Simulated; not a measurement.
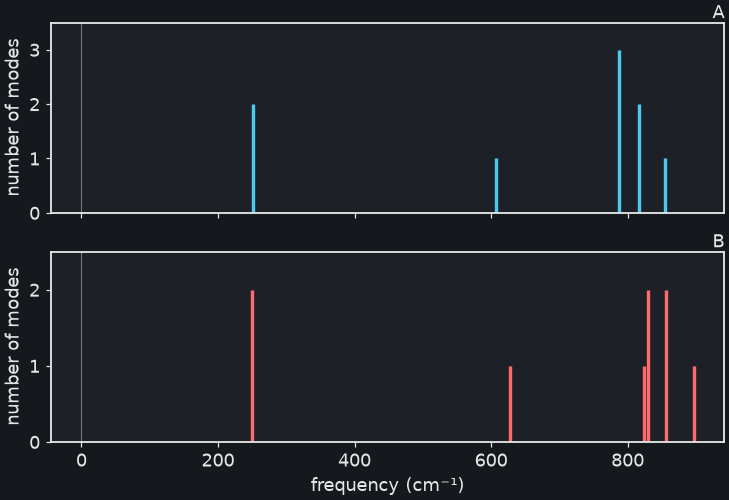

The figure compares two calculations of the zone-centre optical phonon frequencies (the three acoustic modes are left out). The first is for SiC, space group P6_3mc (No. 186).

Cell as given: a = 3.046 Å, b = 3.046 Å, c = 4.997 Å, α = 90.00°, β = 90.00°, γ = 120.00°; 4 atoms.

Computed with an electronic-structure code: harmonic phonon frequencies at the zone centre with atoms at rest in the given cell, without the long-range term of polar modes, the three translations left out, imaginary frequencies are negative; plane waves with PAW datasets, Γ-centred k mesh. Level: PBEsol, no spin polarisation.

wave cutoff 420 eV; k mesh 12×12×6; occupations fixed; pressure 7 GPa; phonon method linear response.

In the second, the cell is compressed by 4.0 % in volume, to 9.64 Å³/atom, with shape and atoms relaxed (pressure 18 GPa against 7).

Question: Which of A and B is the second calculation, and what did the change do?

Answer: B. The highest mode rises from 854.8 to 896.9 cm⁻¹ (+4.9 %) and the lowest optical mode falls from 251.9 to 249.2 cm⁻¹ (−1.1 %). The shift of the highest mode amounts to a Grüneisen parameter of 1.18.

Timing: of two timed runs behind this (PBEsol phonon), the shorter took 68 s of wall time and the longer 95 s, on one thread of Intel Xeon 6975P-C (Granite Rapids). Launch command: `dft run input.yaml --threads 1 --pin off --max-ram 3072MiB --backend cpu --events-out ev --progress --plain --runs-dir out`. The hosts were shared, and the program was a development build.
